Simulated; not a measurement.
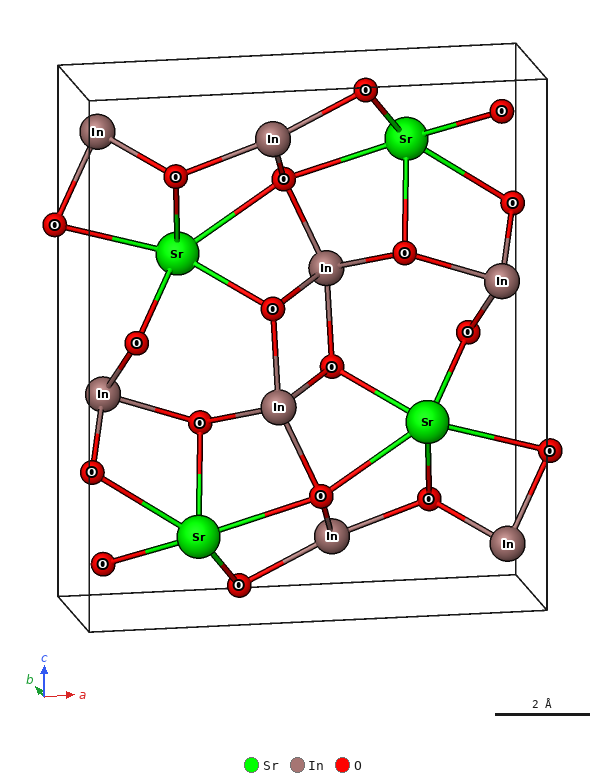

Fig. 1: The structure (ball-and-stick view of the cell of the calculation, seen slightly off an axis).

# Band-structure calculation, with input and output: SrIn$_{2}$O$_{4}$ (part 1 of 2)

System: SrIn$_{2}$O$_{4}$ (Pnma, 28 atoms in the cell).
Method: DFT PBE, scalar-relativistic, plane waves, PAW, no spin polarisation.

The structure derives from an entry of the Crystallography Open Database.

Log:
```
scf.n_extra_bands = 70 over 120 filled bands (N_el = 240.0): the run solves 190 bands
Engine: dft, aarch64-unknown-linux-gnu
Pseudopotentials: kind: paw
Pseudopotential: Sr, paw, valence charge 10, recommended cutoff 420 eV (normal), Sr.paw
Pseudopotential: In, paw, valence charge 13, recommended cutoff 420 eV (normal), In.paw
Pseudopotential: O, paw, valence charge 6, recommended cutoff 420 eV (normal), O.paw
Functional definition: PBE
  parameter kappa = 0.804
  parameter beta = 0.06672455060314922
  exchange = pbe_x(kappa = kappa, mu = beta*pi^2/3)
  correlation = pbe_c(beta = beta)
Crystal: 28 atoms, lattice volume = 385.131 Å³
Basis set: ecut = 420 eV, 7581 PW (Γ), exchange–correlation on 144×48×160 points (8 copies of the dense FFT grid, shifted against one another)
Bands: 190, of which v1, the nominal top of the filled ones, is band 120 counted from 1 (119 counted from 0)
Symmetry: 8 space group operations
Space group: Pnma (ITA 62), of the structure as read, at distance tolerance 7.3e-5 Å
k-points: 45 of 128
Non-local potential: Sr, projectors of the file, l = 0: 3, l = 1: 2, l = 2: 2
Non-local potential: In, projectors of the file, l = 0: 2, l = 1: 2, l = 2: 2, l = 3: 2
Non-local potential: O, projectors of the file, l = 0: 2, l = 1: 2, l = 2: 1
PAW form: soft (Blöchl's): semilocal exchange-correlation on the pseudo side does not see the compensation charge
PAW one-centre angular grid: Sr, 110 points (default); XC on 64 Gauss nodes
PAW one-centre angular grid: In, 590 points (default); XC on 64 Gauss nodes
PAW one-centre angular grid: O, 110 points (default); XC on 64 Gauss nodes
Initial density: superposition of atomic densities (neutral atoms: chi_scale 0, normalization atom), corrected by the library's trained network
Initial wavefunctions: pseudopotential atomic-orbital guess
Functional: x = pbe(κ = 0.804, μ = 0.2195149727645171), c = pbe(β = 0.06672455060314922)
SCF iter   1: F=—  HF=-68053.463555 eV  |F-HF|=—  |Δ(HF+E_count)|=         —  Δρ=1.21e-3  dr2=2.68e-3  ethr=1.77e-3  ⟨swp⟩=7.6  Hψ=45952  notcnv=0  defer=1129
preconditioner: auto → Resta (q_TF=auto, 2.521 Å⁻¹)  ε∞=3.4  [insulator: Δε(μ)=1.817 eV  Ē_g=18.719 eV  σ=0.020 eV  W_gap=1.00  n_scr=112 (ndim 8)  ℏωp=28.8 eV  f_vac=0.003  D(μ)=0.00/eV (n_scr^D=0)  ε∞_Penn≈3.4]
SCF iter   2: F=—  HF=-68053.472430 eV  |F-HF|=—  |Δ(HF+E_count)|=   8.88e-3  Δρ=7.09e-4  dr2=1.67e-3  ethr=1.12e-6  ⟨swp⟩=3.1  Hψ=17474  notcnv=0  defer=2806
SCF iter   3: F=—  HF=-68053.473035 eV  |F-HF|=—  |Δ(HF+E_count)|=   6.05e-4  Δρ=2.39e-4  dr2=2.70e-4  ethr=6.97e-7  ⟨swp⟩=2.0  Hψ=9251  notcnv=0  defer=2806
SCF iter   4: F=—  HF=-68053.473099 eV  |F-HF|=—  |Δ(HF+E_count)|=   6.41e-5  Δρ=5.49e-5  dr2=1.62e-5  ethr=1.13e-7  ⟨swp⟩=2.2  Hψ=10206  notcnv=0  defer=2806
SCF iter   5: F=—  HF=-68053.473240 eV  |F-HF|=—  |Δ(HF+E_count)|=   1.41e-4  Δρ=1.61e-5  dr2=1.22e-6  ethr=6.75e-9  ⟨swp⟩=2.0  Hψ=10575  notcnv=0  defer=2806
SCF iter   6: F=-68053.473240 eV  HF=-68053.473240 eV  |F-HF|=4.85e-9  |Δ(HF+E_count)|=   1.50e-7  Δρ=4.01e-6  dr2=6.30e-8  ethr=4.17e-11  ⟨swp⟩=16.3  Hψ=80836  notcnv=0
SCF 1 converged in 6 iterations: F = -68053.473240 eV  dr2 = 6.30e-8
  greatest PAW one-centre occupation: 0.990 electrons in one spin orbital (limit 2), on the In atom at site 5 (counted from 0), in its partial waves of l = 2
```

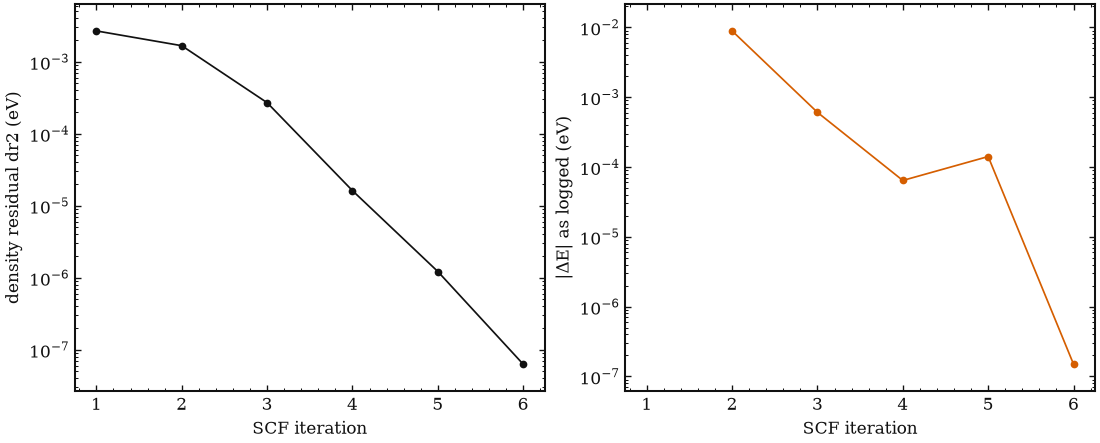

Fig. 2: Convergence of the self-consistent field: density residual dr2 and size of the energy change against the SCF iteration. The residual falls at every step.

```
NSCF: frozen V_eff on 124 k-points
NSCF: frozen V_eff on 112 k-points
SCF converged after 6 iterations
Free energy (F): -68053.473240 eV
Harris-Foulkes:  -68053.473240 eV  (|F-HF|=4.85e-9)
Internal energy: -68053.473240 eV  (E = F + TS)
E sigma→0 (E₀):  -68053.473240 eV
Fermi energy:    9.666120 eV
--- Per-component energies (eV) ---
  E_band       = -150.308641
  E_kinetic    = 5743.136247
  E_local      = -15377.897085  (includes V_loc(G=0)·N_el)
  E_nonlocal   = 4544.869597
  E_hartree    = 5555.668224
  E_xc         = -3591.453571
  E_vxc        = -2946.274590  (∫ρ·V_xc dr)
  E_paw        = -46589.574110  (= ΣΔE_a)
  E_vpaw       = -3225.510950  (= ΣTr[D̂ρ^β])
  E_aug_tail   = 0.038698  (compensation charges beyond the density's cutoff)
  E_ewald      = -18338.261241
  E_smearing   = -0.000000  (= −TS)
  E_closure    = 0.000000  (closes the sum)
  Σ components = -68053.473240   (vs F -68053.473240, Δ=0.00e0)
--- Forces (eV/Å), atoms counted from 1 ---
  atom   1  Sr    -0.00061492     0.00000000    -0.00204840
  atom   2  Sr     0.00061492     0.00000000     0.00204840
  atom   3  Sr    -0.00061492     0.00000000     0.00204840
  atom   4  Sr     0.00061492    -0.00000000    -0.00204840
  atom   5  In     0.00275559     0.00000000     0.00201714
  atom   6  In    -0.00275559     0.00000000    -0.00201714
  atom   7  In     0.00275559     0.00000000    -0.00201714
  atom   8  In    -0.00275559     0.00000000     0.00201714
  atom   9  In    -0.00184397     0.00000000     0.00313604
  atom  10  In     0.00184397     0.00000000    -0.00313604
  atom  11  In    -0.00184397     0.00000000    -0.00313604
  atom  12  In     0.00184397     0.00000000     0.00313604
  atom  13  O      0.00066984     0.00000000    -0.00422499
  atom  14  O     -0.00066984     0.00000000     0.00422499
  atom  15  O      0.00066984     0.00000000     0.00422499
  atom  16  O     -0.00066984     0.00000000    -0.00422499
  atom  17  O     -0.00140845     0.00000000     0.00193531
  atom  18  O      0.00140845    -0.00000000    -0.00193531
  atom  19  O     -0.00140845     0.00000000    -0.00193531
  atom  20  O      0.00140845    -0.00000000     0.00193531
  atom  21  O      0.00087882     0.00000000     0.00155525
  atom  22  O     -0.00087882     0.00000000    -0.00155525
  atom  23  O      0.00087882     0.00000000    -0.00155525
  atom  24  O     -0.00087882     0.00000000     0.00155525
  atom  25  O     -0.00225877     0.00000000     0.00150864
  atom  26  O      0.00225877     0.00000000    -0.00150864
  atom  27  O     -0.00225877     0.00000000    -0.00150864
  atom  28  O      0.00225877     0.00000000     0.00150864
  max |Σ_I F_I| component: 8.67e-19 eV/Å
--- Stress (GPa, compression-positive) ---
        0.028390       0.000000       0.000000
        0.000000      -0.017577       0.000000
        0.000000       0.000000       0.029401
  P = ⅓ Tr σ = 0.0134 GPa (0.134 kbar)
--- Band table (eV; the first three rows and the last of 45) ---
  k-point 0: bands = ["-23.5768", "-23.5764", "-23.5759", "-23.5758", "-8.3234", "-8.2066", "-8.1534", "-8.0173", "-8.0065", "-7.9223", "-7.7338", "-7.7284", "-7.6850", "-7.5766", "-7.5509", "-7.4122", "-7.3637", "-7.3006", "-7.2980", "-7.1812", "-5.4248", "-5.3844", "-5.3373", "-5.3120", "-5.1985", "-5.1980", "-5.1971", "-5.1971", "-5.1944", "-5.1924", "-5.1613", "-5.0061", "-3.6439", "-3.6142", "-3.5948", "-3.5687", "-3.5622", "-3.5555", "-3.5089", "-3.4848",
      "-3.4769", "-3.4686", "-3.4414", "-3.4282", "-3.4217", "-3.4121", "-3.3790", "-3.3733", "-3.3395", "-3.3302", "-3.3241", "-3.3087", "-3.3046", "-3.3038", "-3.2765", "-3.2736", "-3.2546", "-3.2532", "-3.2280", "-3.1806", "-3.1737", "-3.1681", "-3.1450", "-3.1433", "-3.0621", "-3.0615", "-3.0608", "-2.8998", "-2.8459", "-2.7265", "-2.5884", "-2.3573", "3.6844", "4.1716", "4.2281", "4.8113", "4.8474", "5.0766", "5.2053", "5.2770",
      "5.6944", "5.7981", "6.6119", "6.6120", "6.7237", "6.7486", "6.9100", "6.9314", "6.9747", "7.0536", "7.0853", "7.2090", "7.2257", "7.3254", "7.3814", "7.4667", "7.5235", "7.5476", "7.8067", "7.8807", "7.9535", "7.9752", "8.1116", "8.1129", "8.1296", "8.1661", "8.2679", "8.3209", "8.3648", "8.3689", "8.4420", "8.5169", "8.5424", "8.5511", "8.5717", "8.6011", "8.6012", "8.6638", "8.6874", "8.7119",
      "10.5757", "12.4579", "12.7378", "13.0366", "13.4436", "13.8718", "13.9022", "14.0445", "14.4141", "14.4345", "14.4358", "14.4565", "15.0378", "15.2982", "15.3662", "15.4727", "15.6248", "15.7696", "15.9999", "16.0105", "16.7656", "17.2538", "17.3271", "17.5837", "17.5887", "18.3436", "18.4035", "18.5284", "18.5786", "18.6153", "18.7135", "18.7193", "18.7525", "18.7821", "18.8004", "18.8033", "18.8393", "18.9394", "19.0808", "19.1458",
      "19.8025", "19.9216", "19.9654", "20.0383", "20.3857", "20.7849", "20.9491", "21.1419", "21.1466", "21.3240", "21.4772", "21.4898", "21.5562", "21.8021", "22.0264", "22.0572", "22.1035", "22.3156", "22.4997", "22.6150", "22.8301", "22.8528", "23.1556", "23.1942", "23.4189", "23.4934", "23.9604", "24.2719", "24.6105", "25.1875"]
  k-point 1: bands = ["-23.5767", "-23.5765", "-23.5759", "-23.5758", "-8.3024", "-8.1952", "-8.1929", "-8.0452", "-7.9783", "-7.9356", "-7.7562", "-7.7022", "-7.6341", "-7.5735", "-7.5523", "-7.4646", "-7.3858", "-7.2754", "-7.2567", "-7.2103", "-5.4108", "-5.3720", "-5.3493", "-5.3198", "-5.1986", "-5.1981", "-5.1981", "-5.1966", "-5.1947", "-5.1760", "-5.1618", "-5.0327", "-3.6252", "-3.6111", "-3.5968", "-3.5712", "-3.5612", "-3.5565", "-3.4988", "-3.4791",
      "-3.4755", "-3.4697", "-3.4472", "-3.4276", "-3.4266", "-3.4162", "-3.3748", "-3.3706", "-3.3402", "-3.3373", "-3.3314", "-3.3066", "-3.2936", "-3.2930", "-3.2788", "-3.2653", "-3.2573", "-3.2564", "-3.2321", "-3.2119", "-3.1724", "-3.1686", "-3.1446", "-3.1434", "-3.0722", "-3.0619", "-3.0610", "-2.9332", "-2.8339", "-2.6866", "-2.5617", "-2.3860", "3.7325", "4.0532", "4.2890", "4.6499", "4.9592", "5.1904", "5.2234", "5.2465",
      "5.6839", "5.7756", "6.5237", "6.5578", "6.7395", "6.8722", "6.9179", "6.9268", "6.9688", "7.0941", "7.0984", "7.2086", "7.2884", "7.3604", "7.3800", "7.4892", "7.5501", "7.5658", "7.6593", "7.8060", "7.8378", "8.0308", "8.0640", "8.1203", "8.1841", "8.2512", "8.2626", "8.3110", "8.3326", "8.3709", "8.4657", "8.4659", "8.5304", "8.5500", "8.5668", "8.6008", "8.6096", "8.6707", "8.6809", "8.6874",
      "10.8206", "12.0084", "12.9332", "13.2211", "13.4003", "13.6210", "13.9454", "14.1604", "14.3430", "14.3730", "14.5505", "14.5776", "15.0596", "15.3424", "15.4194", "15.4387", "15.6155", "15.6222", "15.9606", "15.9645", "16.8556", "17.3159", "17.3393", "17.4187", "17.7605", "18.3101", "18.3562", "18.4318", "18.4554", "18.5820", "18.5963", "18.7000", "18.7805", "18.7998", "18.8052", "18.8224", "18.9149", "19.0253", "19.1686", "19.2111",
      "19.7502", "19.8340", "20.1366", "20.2453", "20.3724", "20.7061", "20.8692", "21.0371", "21.2896", "21.3445", "21.5011", "21.5858", "21.6935", "21.8340", "21.8748", "22.0500", "22.1867", "22.2684", "22.4599", "22.4734", "22.5005", "22.8054", "23.1646", "23.3001", "23.3483", "23.5094", "24.0365", "24.0775", "24.9323", "25.2072"]
```

Cost: the PBE single point behind this (28 atoms in its input) took 4 min (wall time) on 8 threads of Arm Neoverse V1, with a peak memory of 6.5 GiB. Launch command: `dft run input.yaml --threads 8 --pin off --max-ram 22528MiB --backend cpu --events-out ev --progress --plain --runs-dir out`. The host was shared, so the time is rough. The program was a development build.
